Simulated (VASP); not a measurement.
## Energy of Bi$_{2}$SO$_{2}$ along an even scaling of the cell

System: Bi$_{2}$SO$_{2}$ (Pnnm, 10 atoms in the cell).
Method: Kohn-Sham DFT of a periodic cell, PBEsol, VASP PAW PBE potentials, recommended, no spin polarisation (VASP 6.6.1).

The 7 runs differ only in the geometry, by an even scaling of the cell at fixed fractional positions. The structure derives from a Materials Project entry.

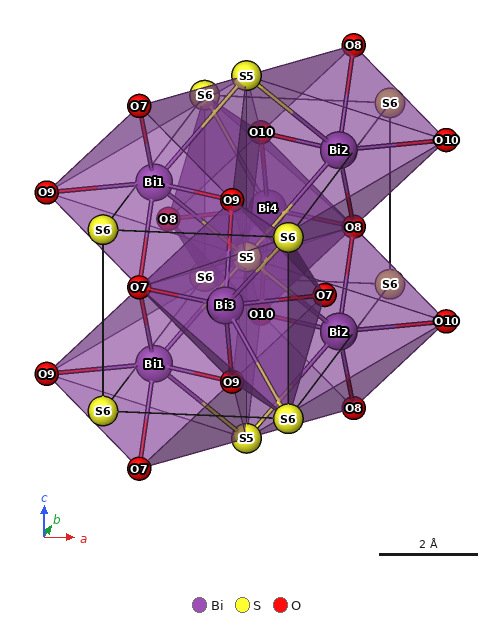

Figure 1. The structure of run 4 (polyhedral view of the cell of the calculation, seen slightly off an axis; polyhedra are completed across the faces of the cell; atoms are numbered from 1 in the order of the input).

**INCAR of run 4**
```
ALGO = Normal ; EDIFF = 1E-7
ENCUT = 520 ; GGA = PS
ISIF = 2 ; ISMEAR = -1
KPAR = 4 ; LASPH = T
LCHARG = F ; LREAL = F
LWAVE = F ; NBANDS = 59
NELM = 60 ; PREC = Accurate
SIGMA = 0.05
```

**KPOINTS of run 4**
```
k-points
0
Gamma
  7 3 7
```

**POSCAR of run 4**
```
Bi2SO2
1.0
    3.8772959500      0.0000000000      0.0000000000
    0.0000000000     11.9636884400      0.0000000000
    0.0000000000      0.0000000000      3.8426028900
Bi S O
4 2 4
Direct
    0.0806626000      0.3561208300      0.0000000000
    0.9193374000      0.6438791700      0.0000000000
    0.5806626000      0.1438791700      0.5000000000
    0.4193374000      0.8561208300      0.5000000000
    0.5000000000      0.5000000000      0.5000000000
    0.0000000000      0.0000000000      0.0000000000
    0.0590027500      0.2491085300      0.5000000000
    0.9409972500      0.7508914700      0.5000000000
    0.5590027500      0.2508914700      0.0000000000
    0.4409972500      0.7491085300      0.0000000000
```

Command:
```bash
cat potpaw_PBE.64/Bi_d/POTCAR potpaw_PBE.64/S/POTCAR potpaw_PBE.64/O/POTCAR > POTCAR
mpirun -np 4 vasp_std > vasp.out
```

Run 3 differs from it as follows:
```diff
-    3.8772959500      0.0000000000      0.0000000000
-    0.0000000000     11.9636884400      0.0000000000
-    0.0000000000      0.0000000000      3.8426028900
+    3.8512730454      0.0000000000      0.0000000000
+    0.0000000000     11.8833928096      0.0000000000
+    0.0000000000      0.0000000000      3.8168128318
```

**Results, with one run withheld**

| run | volume per atom (Å³) | free energy per atom, from the lowest run given (meV) | pressure (GPa) | gap on the mesh (eV) |
| --- | --- | --- | --- | --- |
| 1 | 16.755 | 19.69 | 7.01 | 0.80 |
| 2 | 17.112 | 7.07 | 4.04 | 0.80 |
| 3 | 17.468 | ? | ? | ? |
| 4 | 17.825 | 0.00 | −1.01 | 0.79 |
| 5 | 18.181 | 4.32 | −3.15 | 0.78 |
| 6 | 18.538 | 13.14 | −5.06 | 0.74 |
| 7 | 18.894 | 26.01 | −6.77 | 0.68 |

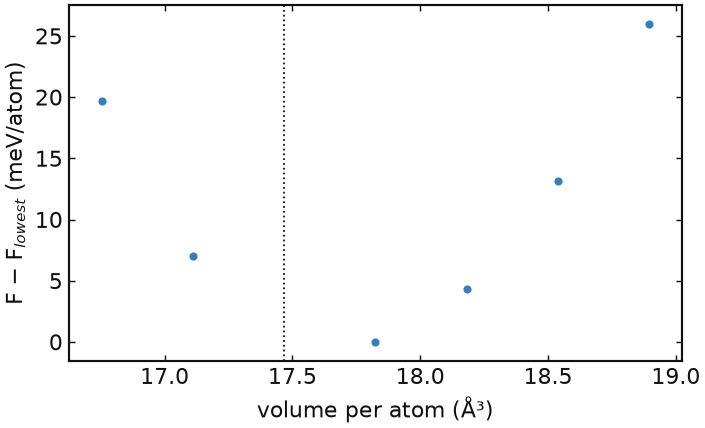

Figure 2. Free energy per atom of the runs given; the dotted line marks run 3.

What should run 3 give?

A cubic polynomial in V^(−2/3) (the Birch–Murnaghan form), fitted to the 6 runs given, misses them by at most 0.01 meV per atom. With x = V^(−2/3) − 0.14637 Å⁻², it reads F = 0.19997 − 1202.2 x + 6.6645e+05 x² + 9.0488e+05 x³ (meV per atom). At run 3 it gives 0.74 meV per atom, and the run itself gives 0.73. The slope of the fit gives a pressure −dF/dV of 1.54 GPa there, and the run prints 1.37 GPa. The two needn't agree exactly: the fit is approximate, and the printed stress carries an error of its own. The fit has its minimum at 17.694 Å³ per atom, where V d²F/dV² gives 117 GPa. Cell shape and fractional positions are held, so this is the stiffness under even scaling; the relaxed bulk modulus wasn't computed. The gap on the mesh goes, without turning, from 0.80 eV in run 1 to 0.68 eV in run 7; run 3 has 0.80 eV. These are gaps of this functional on this mesh, which can miss the band edges; they aren't the measured gap.

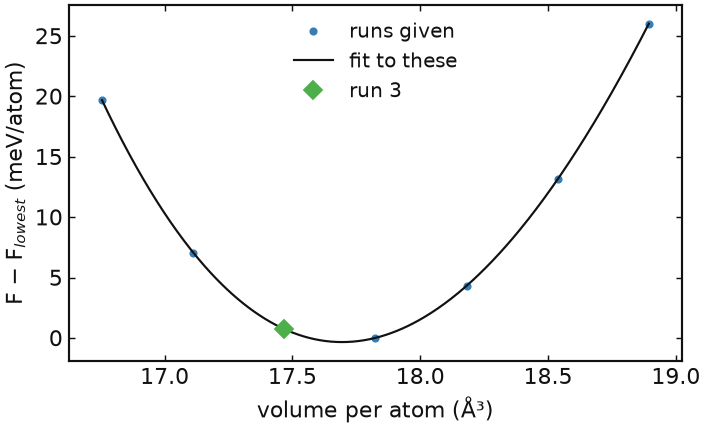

Figure 3. The fit and the withheld run.

**OSZICAR and lines of OUTCAR (run 3)**
```
N       E                     dE             d eps       ncg     rms          rms(c)
DAV:   1     0.129793532325E+04    0.12979E+04   -0.46779E+04  3776   0.197E+03
DAV:   2     0.177105187173E+03   -0.11208E+04   -0.10795E+04  3816   0.569E+02
DAV:   3    -0.461770006820E+02   -0.22328E+03   -0.20975E+03  4465   0.239E+02
DAV:   4    -0.637936789245E+02   -0.17617E+02   -0.17225E+02  4456   0.655E+01
DAV:   5    -0.646033791405E+02   -0.80970E+00   -0.80582E+00  4944   0.141E+01    0.160E+01
DAV:   6    -0.570590984402E+02    0.75443E+01   -0.28325E+01  5660   0.450E+01    0.655E+00
DAV:   7    -0.570188741655E+02    0.40224E-01   -0.54321E+00  4320   0.102E+01    0.428E+00
DAV:   8    -0.570112158902E+02    0.76583E-02   -0.94284E-01  5017   0.412E+00    0.203E+00
DAV:   9    -0.569903762231E+02    0.20840E-01   -0.78480E-02  5208   0.220E+00    0.550E-01
DAV:  10    -0.569873994295E+02    0.29768E-02   -0.25753E-02  4971   0.109E+00    0.170E-01
DAV:  11    -0.569877516647E+02   -0.35224E-03   -0.38997E-03  5208   0.262E-01    0.119E-01
DAV:  12    -0.569879619248E+02   -0.21026E-03   -0.16197E-03  4759   0.185E-01    0.105E-01
DAV:  13    -0.569878230159E+02    0.13891E-03   -0.32261E-04  4808   0.105E-01    0.283E-02
DAV:  14    -0.569878238766E+02   -0.86062E-06   -0.60393E-05  4487   0.291E-02    0.124E-02
DAV:  15    -0.569878217375E+02    0.21390E-05   -0.11174E-05  5192   0.151E-02    0.123E-03
DAV:  16    -0.569878217777E+02   -0.40154E-07   -0.87140E-07  3813   0.444E-03
   1 F= -.56987822E+02 E0= -.56987814E+02  d E =-.163637E-04
[... from OUTCAR:]
  free energy    TOTEN  =       -56.98782178 eV
  energy without entropy =      -56.98780541  energy(sigma->0) =      -56.98781360
 E-fermi :   7.2646     XC(G=0): -10.9970     alpha+bet :-13.0039
  free  energy   TOTEN  =       -56.9878217777 eV
  energy  without entropy=      -56.9878054140  energy(sigma->0) =      -56.98781360
```

Notes: Spin–orbit coupling is left out, which matters for Bi.

Wall time of the runs with 10 atoms in the input: PBEsol equation of state (6 runs), 64 s to 1.7 min each; PBEsol single point, 82 s. They ran on 4 MPI ranks of Intel Xeon 6975P-C (Granite Rapids). This isn't a like-for-like benchmark. The hosts were shared with other jobs, which can slow a run.
